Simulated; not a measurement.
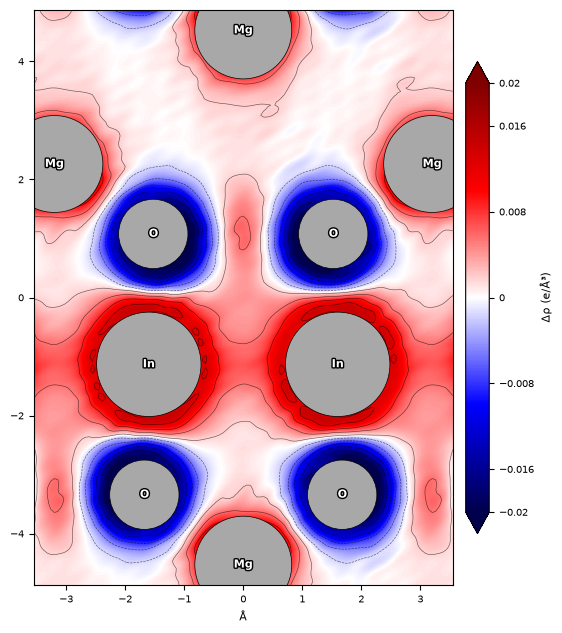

MgIn2O4. Difference of the valence pseudo-densities of two functionals at the same geometry, on the (011̄) plane of the calculation cell: PBE less r2SCAN.

Both computed with an electronic-structure code (plane waves, PAW), on the same k-point mesh. Grey discs cover the atomic cores.

Where does the change of functional move the electrons?

Against r2SCAN, PBE gives more density around In (+0.012 e/Å³ on average at 1.1 Å from the nucleus), less density around O (−0.015 e/Å³ on average at 0.7 Å from the nucleus) and a change of +0.009 e/Å³ at the midpoint of In–O.

Of two timed runs behind this (inputs of 14 atoms), the shorter took 34 s of wall time and the longer 53 s, on 4 threads of AMD EPYC (Zen 3). The hosts were shared with other jobs. The program was a development build.
